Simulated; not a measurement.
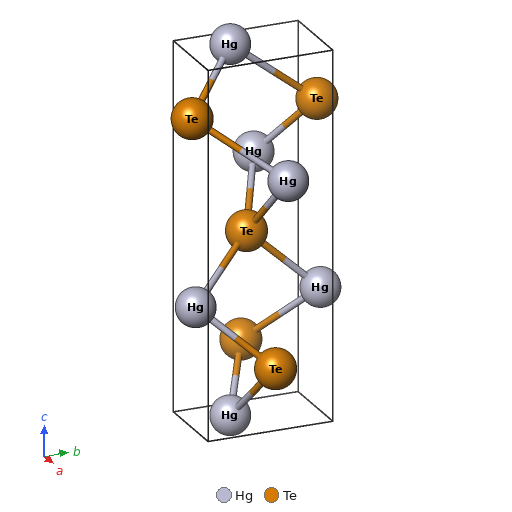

System: HgTe, space group P3_121 (No. 152). The picture shows the cell.

Structure:
```yaml
crystal:
  lattice:
    - [4.51282, 0.00000, 0.00000]
    - [-2.25641, 3.90822, 0.00000]
    - [0.00000, 0.00000, 10.15491]
  atoms:
    - { symbol: Hg, position: [0.35666, 0.35666, 0.00000] }
    - { symbol: Hg, position: [0.00000, 0.64334, 0.66667] }
    - { symbol: Hg, position: [0.64334, 0.00000, 0.33333] }
    - { symbol: Te, position: [0.45874, 0.45874, 0.50000] }
    - { symbol: Te, position: [0.00000, 0.54126, 0.16667] }
    - { symbol: Te, position: [0.54126, 0.00000, 0.83333] }
```

Method: proper piezoelectric stress tensor of an insulator from Berry phases at small strains, Voigt columns xx yy zz yz xz xy, Cartesian axes of the cell vectors; plane waves with PAW datasets, Γ-centred k mesh. Level: PBEsol, no spin polarisation.

- wave cutoff: 420 eV
- k mesh: 12×12×4
- occupations: fixed
- pressure: 0 GPa
- ions: relaxed
- strain amplitude: 0.002

Describe the result: the piezoelectric tensor e in Voigt notation.

The largest components, equal in size at 0.858 C/m², are e14 and e25. Five components exceed 1 % of the largest: e11 = −0.326, e12 = 0.326, e14 = 0.858, e25 = −0.858, e26 = 0.326 C/m².

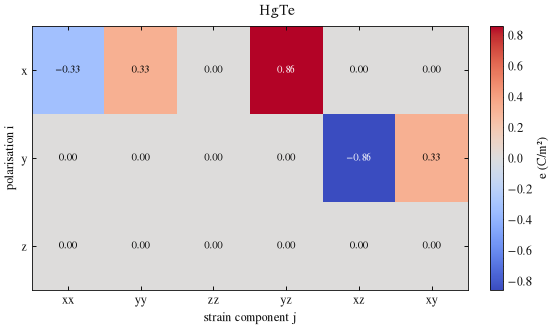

Note: a crossing between the sampled k points may be missed.

Time and hardware: a run of the PBEsol elastic-constant calculation behind this (6 atoms in its input) needed 22 min of wall time on 4 threads of Intel Xeon Platinum 8375C (Ice Lake), with a peak memory of 2.8 GiB. Launch command: `dft run input.yaml --threads 4 --pin off --max-ram 12288MiB --backend cpu --events-out ev --progress --plain --runs-dir out`. The host was shared with other jobs. The program was a development build.
